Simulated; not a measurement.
This input was run:

```
crystal:
  lattice:
    - [3.6686004704, 0.0, 0.0]
    - [-1.8343002352, 3.1771012037, 0.0]
    - [0.0, 0.0, 31.9155374583]
  atoms:
    - { symbol: S, position: [0.0, 0.0, 0.453662558] }
    - { symbol: Sn, position: [0.3333333333, 0.6666666667, 0.5000434183] }
    - { symbol: S, position: [0.6666666667, 0.3333333333, 0.546337442] }
  periodic: [true, true, false]
basis:
  ecutwfc: 420
kpoints:
  mp_grid: { grid: [9, 9, 1] }
hamiltonian:
  xc: pbe
  dispersion: d3bj
scf:
  occupations: { method: gaussian, width: 0.02 }
output:
  forces: true
  stress: true
  eigenvalues: true
  write_density: true
  write_potential: true
  elf: true
  volumetric_format: npy
relax:
  adjacent_minimum: "off"
  f_tol: 0.005
  max_steps: 80
  cell: { stress_2d_tol: 0.02 }
```

Command:
```bash
dft run input.yaml --threads 1 --pin off --max-ram 3072MiB --backend cpu --events-out ev --progress --plain --runs-dir out
```

What does the potential across the slab give for the band edges against vacuum?

From the vacuum level at the right face the ionisation potential is 6.77 eV and the electron affinity 5.13 eV; the left face gives the same. The slab's gap, their difference before rounding, is 1.64 eV. The two vacuum levels agree, so the slab has no net dipole along its normal. The outermost atoms are 3.0 Å apart, which leaves 28.9 Å of vacuum in a cell 31.9 Å high.

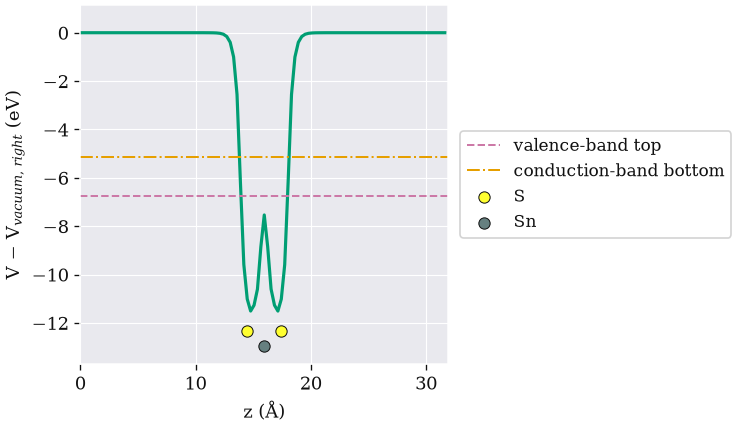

Plane-averaged electrostatic potential energy of an electron across the slab; circles at the bottom mark the heights of the atoms (positions after relaxation).
